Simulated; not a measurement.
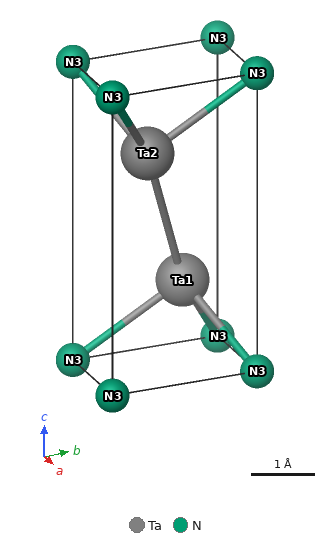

**Figure 1.** The structure as given in the input (ball-and-stick view of the cell of the calculation, seen slightly off an axis; atoms are numbered from 1 in the order of the input). Near neighbours in the crystal (not all of them lie inside the picture): Ta has 3 N at 2.18 Å and 12 Ta at 2.99 to 3.11 Å; N has 6 Ta at 2.18 Å.

**Two runs on Ta2N**

System: Ta2N (3 atoms in the cell).
Method of run A: Kohn-Sham DFT of a periodic cell, PBE0, built-in PAW, no spin polarisation.

The structure derives from a Materials Project entry. Text and figures count atoms from 1; the logs count them from 0 in places.

### Input file, run A
```yaml
crystal:
  lattice:
    - [3.112861506, 0.0, 0.0]
    - [-1.556430753, 2.6958171426, 0.0]
    - [0.0, 0.0, 4.869841]
  atoms:
    - { symbol: Ta, position: [0.3333333333, 0.6666666667, 0.254711] }
    - { symbol: Ta, position: [0.6666666667, 0.3333333333, 0.745289] }
    - { symbol: "N", position: [0.0, 0.0, 0.0] }
hamiltonian:
  xc: pbe0
  pseudopotentials: { kind: paw }
kpoints:
  mp_grid: { grid: [6, 6, 4] }
scf:
  occupations: { method: fermi_dirac, width: 0.05 }
output:
  forces: true
  stress: true
  eigenvalues: true
  write_density: true
  write_potential: true
  elf: true
  volumetric_format: npy
relax:
  f_tol: 0.01
  max_steps: 40
  cell: { stress_tol: 0.05 }
```

Hardware: 1 × NVIDIA H100 80GB HBM3, 2 threads of AMD EPYC (Zen 3), 1656 GiB of memory available, shared host.

### Output, shortened to warnings, some set-up lines, iterations and results (run A)
```
Basis set: ecut = 420 eV, 797 PW (Γ), exchange–correlation on 48×48×72 points (8 copies of the dense FFT grid, shifted against one another)
Symmetry: 12 space group operations
k-points: 24 of 144
Initial density: superposition of atomic densities (neutral atoms: chi_scale 0, normalization atom), corrected by the library's trained network
[...]
SCF iter   1: F=—  HF=-20250.889759 eV  |F-HF|=—  |Δ(HF+E_count)|=         —  Δρ=7.03e-3  dr2=2.34e-2  ethr=1.77e-3  ⟨swp⟩=5.1  Hψ=1904  notcnv=0
SCF iter   2: F=—  HF=-20250.885679 eV  |F-HF|=—  |Δ(HF+E_count)|=   4.08e-3  Δρ=2.68e-3  dr2=1.80e-3  ethr=5.88e-6  ⟨swp⟩=2.6  Hψ=2017  notcnv=0
SCF iter   3: F=—  HF=-20250.885642 eV  |F-HF|=—  |Δ(HF+E_count)|=   3.72e-5  Δρ=7.65e-4  dr2=3.07e-4  ethr=5.80e-6  ⟨swp⟩=3.0  Hψ=1040  notcnv=0
SCF iter   4: F=—  HF=-20250.885627 eV  |F-HF|=—  |Δ(HF+E_count)|=   1.45e-5  Δρ=3.01e-4  dr2=5.95e-5  ethr=9.91e-7  ⟨swp⟩=3.5  Hψ=1092  notcnv=0
SCF iter   5: F=—  HF=-20250.885620 eV  |F-HF|=—  |Δ(HF+E_count)|=   7.05e-6  Δρ=9.18e-5  dr2=3.66e-6  ethr=1.92e-7  ⟨swp⟩=3.0  Hψ=970  notcnv=0
[... 150 lines ...]
SCF 20 converged in 10 iterations: F = -20247.239125 eV  dr2 = 3.25e-12
SCF iter   1: F=—  HF=-20247.239125 eV  |F-HF|=—  |Δ(HF+E_count)|=         —  Δρ=5.83e-7  dr2=4.07e-11  ethr=2.81e-11  ⟨swp⟩=11.5  Hψ=1589  notcnv=0
SCF iter   2: F=-20247.239125 eV  HF=-20247.239125 eV  |F-HF|=3.64e-12  |Δ(HF+E_count)|=  1.09e-11  Δρ=1.98e-7  dr2=4.32e-12  ethr=1.00e-12  ⟨swp⟩=2.2  Hψ=859  notcnv=0
SCF 21 converged in 2 iterations: F = -20247.239125 eV  dr2 = 4.32e-12
relax step   6: F+E_penalty+E_count = -20247.23912503 eV  Δ(F+E_penalty+E_count) = +1.199e-3 eV  max|allowed force component| = 6.880e-4 eV/Å  Δτ_max = 0.0000 Å  P = -0.036 …
basis re-selected at this cell: Δ(F+E_penalty+E_count) = +1.199e-3 eV, ΔP = -0.051 GPa vs the last step (what re-selecting the basis moved, of the pressure what is left beyond the Pulay correction that the steps carried, after the strain that the cell walked since its last selection, with what the …
hybrid SCF converged: 2 outer / 12 inner (+0 warm-up), last move |dexx| = 2.60e-11 eV, tail = 1.05e-11 eV
Stability not checked: this state was not tested for a lower state beside it, because the functional holds exact exchange (a hybrid, or Hartree-Fock), whose exchange loop this test does not read (fock_operator; see scf.lower_state_search)
Free energy (F): -20247.239125 eV
Frozen-core exchange: fock
Harris-Foulkes:  -20247.239125 eV  (|F-HF|=3.64e-12)
Internal energy: -20247.237170 eV  (E = F + TS)
E sigma→0 (E₀):  -20247.238148 eV
Entropy (-TS):   -0.001955 eV (-0.652 meV/atom)
Fermi energy:    20.254894 eV
--- Per-component energies (eV) ---
  E_band       = -237.287611
  E_kinetic    = 862.900098
  E_local      = -1225.683585  (includes V_loc(G=0)·N_el)
  E_nonlocal   = 77.067417
  E_hartree    = 425.232111
  E_xc         = -384.485837
  E_vxc        = -375.533138  (∫ρ·V_xc dr)
  E_exx        = -98.283850  (= α·E_x^exact, valence–valence)
  E_paw        = -16931.400355  (= ΣΔE_a)
  E_vpaw       = -229.935345  (= ΣTr[D̂ρ^β])
  E_aug_tail   = 0.000426  (compensation charges beyond the density's cutoff)
  E_ewald      = -2965.827094
  E_core_change = -6.756501  (= ΣΔE_core)
  E_smearing   = -0.001955  (= −TS)
  E_closure    = -0.000000  (closes the sum)
  Σ components = -20247.239125   (vs F -20247.239125, Δ=0.00e0)
--- Forces (eV/Å), atoms counted from 1 ---
  atom   1  Ta    -0.00000000     0.00000000     0.00068796
  atom   2  Ta    -0.00000000    -0.00000000    -0.00068796
  atom   3  N      0.00000000    -0.00000000     0.00000000
  max |Σ_I F_I| component: 7.40e-17 eV/Å
--- Stress (GPa, compression-positive) ---
       -0.036946       0.000000       0.000000
       -0.000000      -0.036946       0.000000
       -0.000000       0.000000      -0.035065
  P = ⅓ Tr σ = -0.0363 GPa (-0.363 kbar)
--- Relaxed structure (5 steps of the walk, 5 accepted, 1 SCFs on fresh bases) ---
[...]
```

Run B used a changed input.

### The two runs side by side

```csv
quantity,run A,run B
outcome,converged,converged
free energy per atom (eV),−6749.0797,−6750.6740
"energy per atom, smearing taken to zero (eV)",−6749.0794,−6750.6728
gap on the mesh (eV),0.00,0.00
pressure (GPa),−0.04,0.00
volume per atom (Å³),13.32,13.31
largest force (eV/Å),0.001,0.001
irreducible k-points,24,24
wall time (shared host),1.7 min,3 min
```

Which change of the input explains these differences?

The change (lines with − go, lines with + come):
```diff
-  xc: pbe0
+  xc: hse06
```

The total energies belong to different methods, so their difference says nothing on which is more stable or more accurate. The functional changes from PBE0 to HSE06. On the same kind of shared host run B took about 1.8 times as long.

### Output, shortened to warnings, some set-up lines, iterations and results (run B)
```
Basis set: ecut = 420 eV, 797 PW (Γ), exchange–correlation on 48×48×72 points (8 copies of the dense FFT grid, shifted against one another)
Symmetry: 12 space group operations
k-points: 24 of 144
Initial density: superposition of atomic densities (neutral atoms: chi_scale 0, normalization atom), corrected by the library's trained network
[...]
SCF iter   1: F=—  HF=-20250.889699 eV  |F-HF|=—  |Δ(HF+E_count)|=         —  Δρ=7.01e-3  dr2=2.32e-2  ethr=1.77e-3  ⟨swp⟩=5.1  Hψ=1904  notcnv=0
SCF iter   2: F=—  HF=-20250.885673 eV  |F-HF|=—  |Δ(HF+E_count)|=   4.03e-3  Δρ=2.67e-3  dr2=1.79e-3  ethr=5.86e-6  ⟨swp⟩=2.6  Hψ=2017  notcnv=0
SCF iter   3: F=—  HF=-20250.885639 eV  |F-HF|=—  |Δ(HF+E_count)|=   3.37e-5  Δρ=7.65e-4  dr2=3.07e-4  ethr=5.78e-6  ⟨swp⟩=3.0  Hψ=1038  notcnv=0
SCF iter   4: F=—  HF=-20250.885625 eV  |F-HF|=—  |Δ(HF+E_count)|=   1.46e-5  Δρ=3.01e-4  dr2=5.91e-5  ethr=9.92e-7  ⟨swp⟩=3.5  Hψ=1091  notcnv=0
SCF iter   5: F=—  HF=-20250.885618 eV  |F-HF|=—  |Δ(HF+E_count)|=   6.98e-6  Δρ=9.12e-5  dr2=3.59e-6  ethr=1.91e-7  ⟨swp⟩=3.0  Hψ=970  notcnv=0
[... 187 lines ...]
SCF 28 converged in 3 iterations: F = -20252.022084 eV  dr2 = 1.47e-11
SCF iter   1: F=—  HF=-20252.022084 eV  |F-HF|=—  |Δ(HF+E_count)|=         —  Δρ=3.68e-7  dr2=3.73e-11  ethr=1.00e-12  ⟨swp⟩=11.2  Hψ=1560  notcnv=0
SCF iter   2: F=-20252.022084 eV  HF=-20252.022084 eV  |F-HF|=3.64e-12  |Δ(HF+E_count)|=  1.09e-11  Δρ=2.44e-7  dr2=5.80e-12  ethr=1.00e-12  ⟨swp⟩=2.0  Hψ=862  notcnv=0
SCF 29 converged in 2 iterations: F = -20252.022084 eV  dr2 = 5.80e-12
relax step  10: F+E_penalty+E_count = -20252.02208422 eV  Δ(F+E_penalty+E_count) = +1.698e-5 eV  max|allowed force component| = 1.175e-3 eV/Å  Δτ_max = 0.0000 Å  P = +0.002 …
basis re-selected at this cell: Δ(F+E_penalty+E_count) = +1.698e-5 eV, ΔP = -0.000 GPa vs the last step (what re-selecting the basis moved, of the pressure what is left beyond the Pulay correction that the steps carried, after the strain that the cell walked since its last selection, with what the …
hybrid SCF converged: 2 outer / 5 inner (+0 warm-up), last move |dexx| = 1.39e-12 eV, tail = 1.22e-11 eV
Stability not checked: this state was not tested for a lower state beside it, because the functional holds exact exchange (a hybrid, or Hartree-Fock), whose exchange loop this test does not read (fock_operator; see scf.lower_state_search)
Free energy (F): -20252.022084 eV
Frozen-core exchange: fock
Harris-Foulkes:  -20252.022084 eV  (|F-HF|=3.64e-12)
Internal energy: -20252.014783 eV  (E = F + TS)
E sigma→0 (E₀):  -20252.018434 eV
Entropy (-TS):   -0.007301 eV (-2.434 meV/atom)
Fermi energy:    20.352321 eV
--- Per-component energies (eV) ---
  E_band       = -224.680597
  E_kinetic    = 863.207652
  E_local      = -1223.924182  (includes V_loc(G=0)·N_el)
  E_nonlocal   = 77.234332
  E_hartree    = 424.671374
  E_xc         = -398.240939
  E_vxc        = -386.815587  (∫ρ·V_xc dr)
  E_exx        = -85.592833  (= α·E_x^exact, valence–valence)
  E_paw        = -16935.255190  (= ΣΔE_a)
  E_vpaw       = -232.540297  (= ΣTr[D̂ρ^β])
  E_aug_tail   = 0.000424  (compensation charges beyond the density's cutoff)
  E_ewald      = -2967.387302
  E_core_change = -6.728118  (= ΣΔE_core)
  E_smearing   = -0.007301  (= −TS)
  E_closure    = -0.000000  (closes the sum)
  Σ components = -20252.022084   (vs F -20252.022084, Δ=-3.64e-12)
--- Forces (eV/Å), atoms counted from 1 ---
  atom   1  Ta    -0.00000000     0.00000000     0.00117465
  atom   2  Ta    -0.00000000    -0.00000000    -0.00117465
  atom   3  N      0.00000000     0.00000000     0.00000000
  max |Σ_I F_I| component: 7.40e-17 eV/Å
--- Stress (GPa, compression-positive) ---
        0.002440       0.000000       0.000000
        0.000000       0.002440       0.000000
        0.000000       0.000000       0.000135
  P = ⅓ Tr σ = 0.0017 GPa (0.017 kbar)
--- Relaxed structure (8 steps of the walk, 7 accepted, 2 SCFs on fresh bases) ---
[...]
```

For both runs: Spin–orbit coupling is left out, which matters for Ta. The cell holds an odd number of electrons but the run has no spin polarisation.
